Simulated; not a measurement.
# What a change does: geometry relaxation on Ti3Al5

System: Ti3Al5 (8 atoms in the cell).
Method of the first run: DFT PBEsol, scalar-relativistic, plane waves, PAW, no spin polarisation.

The structure derives from a Materials Project entry. Text and figures count atoms from 1; the logs count them from 0 in places.

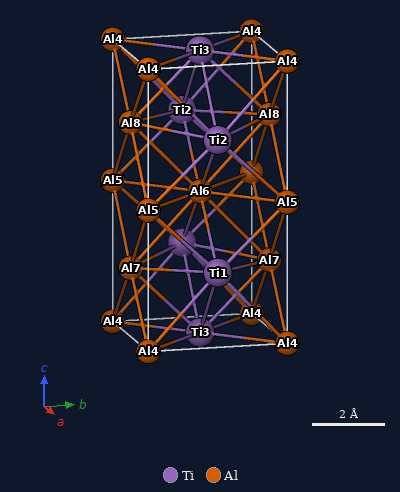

**Figure 1.** The structure as given in the input (ball-and-stick view of the cell of the calculation, seen slightly off an axis; atoms are numbered from 1 in the order of the input). An atom can appear more than once, as a periodic image.

## Input, the first run
```yaml
crystal:
  lattice:
    - [3.90101378, 0.0, 0.0]
    - [0.0, 4.01393894, 0.0]
    - [0.0, 0.0, 8.0832905]
  atoms:
    - { symbol: Ti, position: [0.0, 0.5, 0.26506523] }
    - { symbol: Ti, position: [0.0, 0.5, 0.73493477] }
    - { symbol: Ti, position: [0.5, 0.5, 0.0] }
    - { symbol: Al, position: [0.0, 0.0, 0.0] }
    - { symbol: Al, position: [0.0, 0.0, 0.5] }
    - { symbol: Al, position: [0.5, 0.5, 0.5] }
    - { symbol: Al, position: [0.5, 0.0, 0.24223368] }
    - { symbol: Al, position: [0.5, 0.0, 0.75776632] }
basis:
  ecutwfc: 420
kpoints:
  mp_grid: { grid: [10, 10, 6] }
hamiltonian:
  xc: pbesol
scf:
  occupations: { method: gaussian, width: 0.1 }
output:
  forces: true
  stress: true
  eigenvalues: true
relax:
  adjacent_minimum: "off"
  f_tol: 0.01
  max_steps: 60
  cell: { stress_tol: 0.05 }
```

Launched with:
```bash
dft run input.yaml --threads 2 --pin off --max-ram 5120MiB --backend cpu --events-out ev --progress --plain --runs-dir out
```

Hardware: 2 threads of AMD EPYC (Zen 3), 189 GiB of memory available, shared host.

## Output, shortened to warnings, some set-up lines, iterations and results (the first run)
```
Basis set: ecut = 420 eV, 2471 PW (Γ), exchange–correlation on 54×54×120 points (8 copies of the dense FFT grid, shifted against one another)
Symmetry: 8 space group operations
k-points: 144 of 600
Initial density: superposition of atomic densities (neutral atoms: chi_scale 0, normalization atom), corrected by the library's trained network
[...]
SCF iter   1: F=—  HF=-10047.790107 eV  |F-HF|=—  |Δ(HF+E_count)|=         —  Δρ=7.25e-3  dr2=1.75e-1  ethr=1.77e-3  ⟨swp⟩=6.5  Hψ=22589  notcnv=0
SCF iter   2: F=—  HF=-10047.777930 eV  |F-HF|=—  |Δ(HF+E_count)|=   1.22e-2  Δρ=3.37e-3  dr2=4.71e-2  ethr=3.42e-4  ⟨swp⟩=1.4  Hψ=6142  notcnv=0  defer=20
SCF iter   3: F=—  HF=-10047.773475 eV  |F-HF|=—  |Δ(HF+E_count)|=   4.46e-3  Δρ=5.10e-4  dr2=8.75e-4  ethr=9.24e-5  ⟨swp⟩=1.9  Hψ=4979  notcnv=0  defer=20
SCF iter   4: F=—  HF=-10047.773327 eV  |F-HF|=—  |Δ(HF+E_count)|=   1.47e-4  Δρ=9.77e-5  dr2=3.56e-5  ethr=1.72e-6  ⟨swp⟩=2.0  Hψ=6263  notcnv=0  defer=20
SCF iter   5: F=—  HF=-10047.773199 eV  |F-HF|=—  |Δ(HF+E_count)|=   1.29e-4  Δρ=2.88e-5  dr2=1.66e-6  ethr=6.98e-8  ⟨swp⟩=2.2  Hψ=6435  notcnv=0  defer=144
[... 23 lines ...]
SCF iter   4: F=—  HF=-10047.779131 eV  |F-HF|=—  |Δ(HF+E_count)|=  7.28e-11  Δρ=2.82e-7  dr2=1.20e-10  ethr=2.56e-12  ⟨swp⟩=2.2  Hψ=6519  notcnv=0
SCF iter   5: F=-10047.779131 eV  HF=-10047.779131 eV  |F-HF|=1.64e-11  |Δ(HF+E_count)|=  3.09e-11  Δρ=8.98e-8  dr2=1.60e-11  ethr=1.00e-12  ⟨swp⟩=1.3  Hψ=4947  notcnv=0
SCF iter   6: F=-10047.779131 eV  HF=-10047.779131 eV  |F-HF|=5.46e-12  |Δ(HF+E_count)|=  1.82e-12  Δρ=2.09e-8  dr2=6.38e-13  ethr=1.00e-12  ⟨swp⟩=2.3  Hψ=14447  notcnv=0
SCF 4 converged in 6 iterations: F = -10047.779131 eV  dr2 = 6.38e-13
relax step   4: F+E_penalty+E_count = -10047.77913081 eV  Δ(F+E_penalty+E_count) = +3.572e-4 eV  max|allowed force component| = 2.752e-3 eV/Å  Δτ_max = 0.0000 Å  P = -0.025 …
basis re-selected at this cell: Δ(F+E_penalty+E_count) = +3.572e-4 eV, ΔP = -0.006 GPa vs the last step (what re-selecting the basis moved, of the pressure what is left beyond the Pulay correction that the steps carried, after the strain that the cell walked since its last selection, with what the …
SCF converged after 6 iterations
Free energy (F): -10047.779131 eV
Harris-Foulkes:  -10047.779131 eV  (|F-HF|=5.46e-12)
Internal energy: -10047.754335 eV  (E = F + TS)
E sigma→0 (E₀):  -10047.766733 eV
Entropy (-TS):   -0.024796 eV (-3.099 meV/atom)
Fermi energy:    10.639899 eV
--- Per-component energies (eV) ---
  E_band       = -472.676967
  E_kinetic    = 939.699580
  E_local      = -3505.802988  (includes V_loc(G=0)·N_el)
  E_nonlocal   = 83.046377
  E_hartree    = 1529.079181
  E_xc         = -490.792291
  E_vxc        = -515.070249  (∫ρ·V_xc dr)
  E_paw        = -5343.737723  (= ΣΔE_a)
  E_vpaw       = -532.708349  (= ΣTr[D̂ρ^β])
  E_aug_tail   = 0.000330  (compensation charges beyond the density's cutoff)
  E_ewald      = -3259.760651
  E_core_change = 0.513848  (= ΣΔE_core)
  E_smearing   = -0.024796  (= −TS)
  E_closure    = -0.000000  (closes the sum)
  Σ components = -10047.779131   (vs F -10047.779131, Δ=0.00e0)
--- Forces (eV/Å), atoms counted from 1 ---
  atom   1  Ti    -0.00000000     0.00000000     0.00250599
  atom   2  Ti     0.00000000    -0.00000000    -0.00250599
  atom   3  Ti     0.00000000     0.00000000     0.00000000
  atom   4  Al     0.00000000     0.00000000     0.00000000
  atom   5  Al    -0.00000000     0.00000000     0.00000000
  atom   6  Al     0.00000000     0.00000000     0.00000000
  atom   7  Al    -0.00000000     0.00000000    -0.00275216
  atom   8  Al     0.00000000    -0.00000000     0.00275216
  max |Σ_I F_I| component: 1.54e-29 eV/Å
--- Stress (GPa, compression-positive) ---
       -0.030630       0.000000       0.000000
        0.000000      -0.022392       0.000000
        0.000000       0.000000      -0.022543
  P = ⅓ Tr σ = -0.0252 GPa (-0.252 kbar)
--- Relaxed structure (3 steps of the walk, 3 accepted, 1 SCFs on fresh bases) ---
[...]
```

The second run used a changed input.

## The two runs side by side

```tsv
quantity	the first run	the second run
outcome	converged	converged
free energy per atom (eV)	−1255.9724	−1239.8436
energy per atom, smearing taken to zero (eV)	−1255.9708	−1239.8421
gap on the mesh (eV)	0.00	0.00
pressure (GPa)	−0.03	−0.04
volume per atom (Å³)	15.65	15.20
largest force (eV/Å)	0.003	0.002
SCF iterations	25	31
irreducible k-points	144	144
wall time (shared host)	3.2 min	4.1 min
```

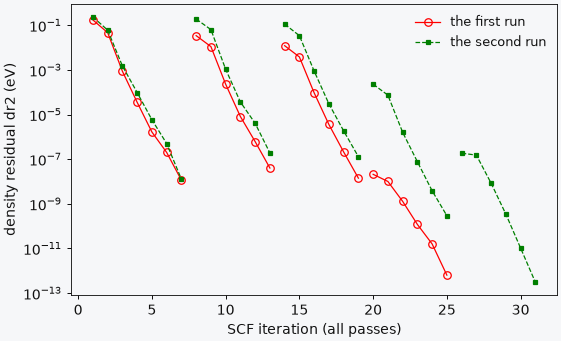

**Figure 2.** Convergence of the two runs: density residual dr2 against the SCF iteration. A break in a curve parts two SCF passes. The first run takes 25 iterations in all, and the second run takes 31.

What was changed in the input?

The change (lines with − go, lines with + come):
```diff
-  xc: pbesol
+  xc: lda
```

The total energies belong to different methods, so their difference says nothing on which is more stable or more accurate. The volume per atom goes from 15.65 to 15.20 Å³. The functional changes from PBEsol to LDA. The SCF takes 31 iterations over all geometry steps against 25.

## Output, shortened to warnings, some set-up lines, iterations and results (the second run)
```
Basis set: ecut = 420 eV, 2471 PW (Γ)
Symmetry: 8 space group operations
k-points: 144 of 600
Initial density: superposition of atomic densities (neutral atoms: chi_scale 0, normalization atom), corrected by the library's trained network
[...]
SCF iter   1: F=—  HF=-9918.698447 eV  |F-HF|=—  |Δ(HF+E_count)|=         —  Δρ=8.26e-3  dr2=2.40e-1  ethr=1.77e-3  ⟨swp⟩=6.5  Hψ=22436  notcnv=0
SCF iter   2: F=—  HF=-9918.681419 eV  |F-HF|=—  |Δ(HF+E_count)|=   1.70e-2  Δρ=4.12e-3  dr2=6.10e-2  ethr=4.71e-4  ⟨swp⟩=1.0  Hψ=6052  notcnv=0  defer=3
SCF iter   3: F=—  HF=-9918.675316 eV  |F-HF|=—  |Δ(HF+E_count)|=   6.10e-3  Δρ=7.02e-4  dr2=1.52e-3  ethr=1.20e-4  ⟨swp⟩=1.9  Hψ=4946  notcnv=0  defer=3
SCF iter   4: F=—  HF=-9918.675078 eV  |F-HF|=—  |Δ(HF+E_count)|=   2.38e-4  Δρ=2.42e-4  dr2=9.76e-5  ethr=2.99e-6  ⟨swp⟩=2.0  Hψ=5843  notcnv=0  defer=3
SCF iter   5: F=—  HF=-9918.675054 eV  |F-HF|=—  |Δ(HF+E_count)|=   2.41e-5  Δρ=5.44e-5  dr2=5.89e-6  ethr=1.91e-7  ⟨swp⟩=2.2  Hψ=7164  notcnv=0  defer=17
[... 31 lines ...]
SCF iter   4: F=—  HF=-9918.749200 eV  |F-HF|=—  |Δ(HF+E_count)|=   1.40e-9  Δρ=5.53e-7  dr2=3.46e-10  ethr=1.65e-11  ⟨swp⟩=2.9  Hψ=8488  notcnv=0
SCF iter   5: F=-9918.749200 eV  HF=-9918.749200 eV  |F-HF|=3.64e-12  |Δ(HF+E_count)|=  1.38e-10  Δρ=8.20e-8  dr2=1.04e-11  ethr=1.00e-12  ⟨swp⟩=2.0  Hψ=5822  notcnv=0
SCF iter   6: F=-9918.749200 eV  HF=-9918.749200 eV  |F-HF|=1.82e-12  |Δ(HF+E_count)|=    0.00e0  Δρ=1.69e-8  dr2=3.09e-13  ethr=1.00e-12  ⟨swp⟩=2.1  Hψ=13444  notcnv=0
SCF 5 converged in 6 iterations: F = -9918.749200 eV  dr2 = 3.09e-13
relax step   5: F+E_penalty+E_count = -9918.74919990 eV  Δ(F+E_penalty+E_count) = +1.548e-3 eV  max|allowed force component| = 1.769e-3 eV/Å  Δτ_max = 0.0000 Å  P = -0.039 …
basis re-selected at this cell: Δ(F+E_penalty+E_count) = +1.548e-3 eV, ΔP = -0.030 GPa vs the last step (what re-selecting the basis moved, of the pressure what is left beyond the Pulay correction that the steps carried, after the strain that the cell walked since its last selection, with what the …
SCF converged after 6 iterations
Free energy (F): -9918.749200 eV
Harris-Foulkes:  -9918.749200 eV  (|F-HF|=1.82e-12)
Internal energy: -9918.724402 eV  (E = F + TS)
E sigma→0 (E₀):  -9918.736801 eV
Entropy (-TS):   -0.024798 eV (-3.100 meV/atom)
Fermi energy:    10.836719 eV
--- Per-component energies (eV) ---
  E_band       = -457.287083
  E_kinetic    = 944.375569
  E_local      = -3478.041957  (includes V_loc(G=0)·N_el)
  E_nonlocal   = 94.657473
  E_hartree    = 1519.396653
  E_xc         = -491.928567
  E_vxc        = -518.105295  (∫ρ·V_xc dr)
  E_paw        = -5216.707858  (= ΣΔE_a)
  E_vpaw       = -538.966486  (= ΣTr[D̂ρ^β])
  E_aug_tail   = 0.000283  (compensation charges beyond the density's cutoff)
  E_ewald      = -3291.732431
  E_core_change = 1.256434  (= ΣΔE_core)
  E_smearing   = -0.024798  (= −TS)
  E_closure    = -0.000000  (closes the sum)
  Σ components = -9918.749200   (vs F -9918.749200, Δ=0.00e0)
--- Forces (eV/Å), atoms counted from 1 ---
  atom   1  Ti    -0.00000000     0.00000000     0.00059204
  atom   2  Ti     0.00000000    -0.00000000    -0.00059204
  atom   3  Ti     0.00000000     0.00000000     0.00000000
  atom   4  Al    -0.00000000    -0.00000000     0.00000000
  atom   5  Al     0.00000000    -0.00000000     0.00000000
  atom   6  Al    -0.00000000     0.00000000     0.00000000
  atom   7  Al    -0.00000000    -0.00000000    -0.00176890
  atom   8  Al     0.00000000     0.00000000     0.00176890
  max |Σ_I F_I| component: 2.17e-19 eV/Å
--- Stress (GPa, compression-positive) ---
       -0.039527       0.000000       0.000000
        0.000000      -0.039946      -0.000000
        0.000000      -0.000000      -0.036936
  P = ⅓ Tr σ = -0.0388 GPa (-0.388 kbar)
--- Relaxed structure (4 steps of the walk, 4 accepted, 1 SCFs on fresh bases) ---
[...]
```
